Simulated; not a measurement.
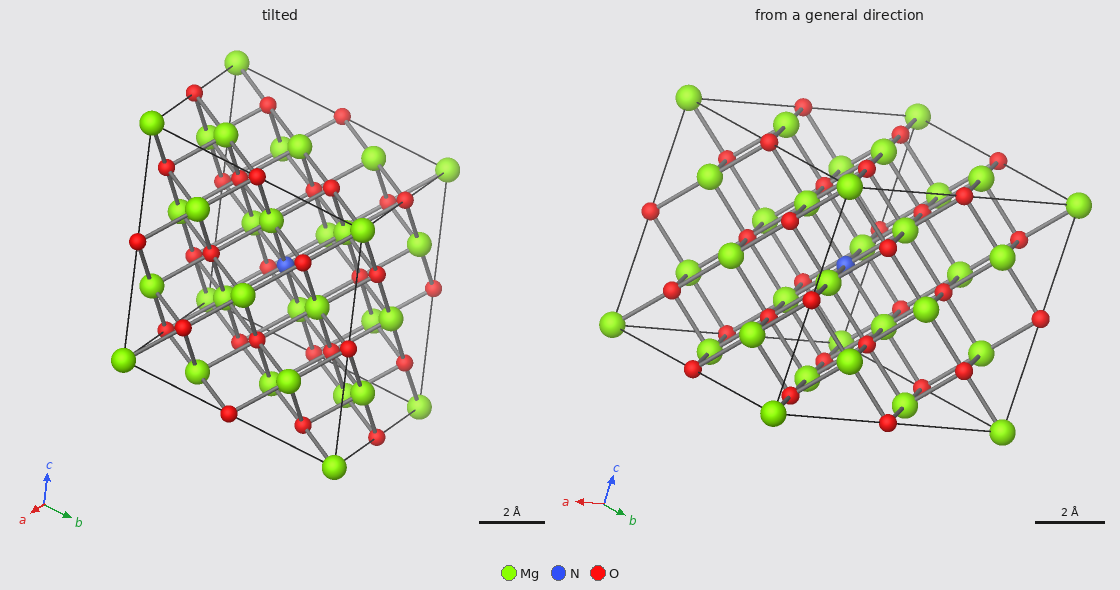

Crystal structure, ball-and-stick style, seen slightly off an axis and from a general direction. The lines enclose the supercell; boundary atoms appear with their images. The host is MgO, in a cell of 32 sites, and the cell is neutral.

Describe the defect.

Answer. Nitrogen on an oxygen site (a substitutional impurity). It is bonded to six Mg in an octahedral arrangement at about 2.1 Å.

Level of theory: DFT PBE, scalar-relativistic, plane waves, PAW. Settings were a cutoff energy of 420 eV, k-points on a 1×1×1 grid, Gaussian smearing of 0.01 eV, collinear spins.

Is there a net moment in the defective cell?

Answer. Yes, 1.0 μB in the cell.

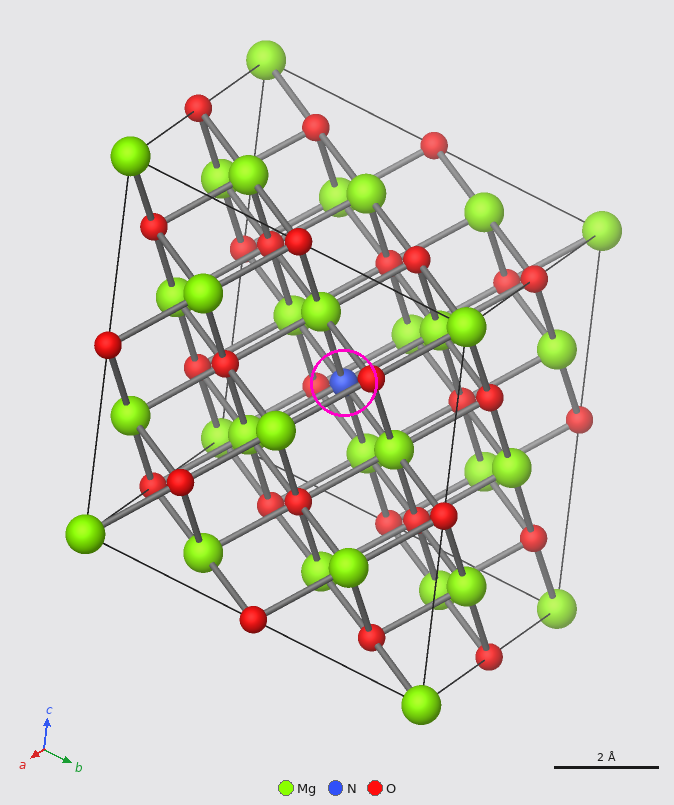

The same cell with a ring at the defect's site.

The atoms were relaxed in the host's cell with DFT PBE, scalar-relativistic, plane waves, PAW.

Run time: the PBE relaxation behind this (32 atoms in its input) took 15 s of wall time on 4 threads of Intel Xeon at 2.5 GHz (Skylake/Cascade Lake), with a peak memory of 0.63 GiB. The machine was shared with other jobs. The program was a development build.
